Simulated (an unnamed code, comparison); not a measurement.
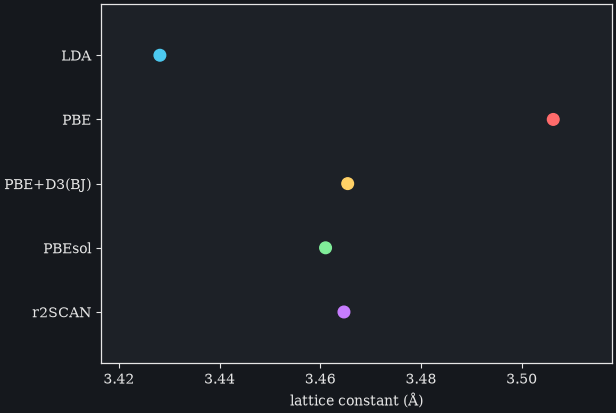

The plot gives the lattice constant a (Pm-3m, standard setting) of Ni₃Si (cubic Pm-3m), space group Pm-3m (No. 221) by several levels of theory; the measured value is left out.

Method: density functional and related methods for the ideal system with static nuclei, beside a published experiment (unnamed code).

The measurement: diffraction, literature.

Settings: LDA: 420 eV, k mesh 12×12×12, own relaxed cell; PBE: 420 eV, k mesh 12×12×12, own relaxed cell; PBE+D3(BJ): 420 eV, k mesh 12×12×12, own relaxed cell; PBEsol: 420 eV, k mesh 12×12×12, own relaxed cell; r2SCAN: 500 eV, k mesh 12×12×12, own relaxed cell.

What does the experiment give, and which level comes nearest?

Answer. The measured value is 3.5098 Å. Nearest: PBE. From nearest to farthest: PBE 3.506 (−0.1 %); PBE+D3(BJ) 3.465 (−1.3 %); r2SCAN 3.465 (−1.3 %); PBEsol 3.461 (−1.4 %); LDA 3.428 (−2.3 %) (values in Å). All levels lie below the measurement.

Caveats: measured value quoted from an earlier experiment; about the measurement: literature experimental value used as calculation input; about the measurement and the calculation: same cubic lattice constant of the same phase; measured by diffraction (literature value, temperature not given) against static nuclei; runs made as convergence tests (coarser mesh, lower cutoff, thinner slab) are left out here.

Notes kept with the whole set of runs made for this paper; some concern runs or levels that aren't shown here:
- Warning in the output of PBE, cutoff lowered to 240 eV probe on 6×6×6, PBE, cutoff lowered to 240 eV relax on 12×12×12, PBE, cutoff lowered to 240 eV tight on 12×12×12: Warning: basis.ecutwfc = 240 eV is below the records' recommended 420 eV, and the density's cutoff is lower with it unless basis.ecutrho_ratio is high enough to keep the records' density cutoff: compare with a run at a higher cutoff
- The levels marked 'coarse k mesh' or 'cutoff lowered' are unconverged on purpose, to show what the saving costs.
- The runs used are flagged as follows: the cutoff lies below the one recommended for the datasets (PBE, cutoff lowered to 240 eV probe on 6×6×6, PBE, cutoff lowered to 240 eV relax on 12×12×12, PBE, cutoff lowered to 240 eV tight on 12×12×12).
- The levels differ in their occupations: smearing of 0.15 eV for PBE, coarse k mesh; smearing of 0.1 eV for PBE, cutoff lowered to 240 eV, LDA, PBE, PBE+D3(BJ), PBEsol, r2SCAN.
- A check of the database entry that serves as start cell says: an axis about 0.9 % long against later determinations. It is no reference to that extent; relaxed levels don't depend on it.

Wall times with 4 atoms in the input, where recorded: PBE single point (3 runs), 1.2 to 1.7 s each; PBE cell relaxation (5 runs), 6.9 s to 4.5 min each; PBEsol cell relaxation, 29 s; PBE+D3(BJ) cell relaxation, 31 s; LDA cell relaxation, 32 s; r2SCAN cell relaxation, 80 s. They ran on one thread of AMD EPYC 7R43 (Zen 3). Launch command: `dft run input.yaml --threads 1 --pin off --max-ram 2560MiB --backend cpu --events-out ev --progress --plain --runs-dir out`. The times give a sense of scale, and aren't a controlled comparison. The hosts were shared, and the unnamed code was a development build.
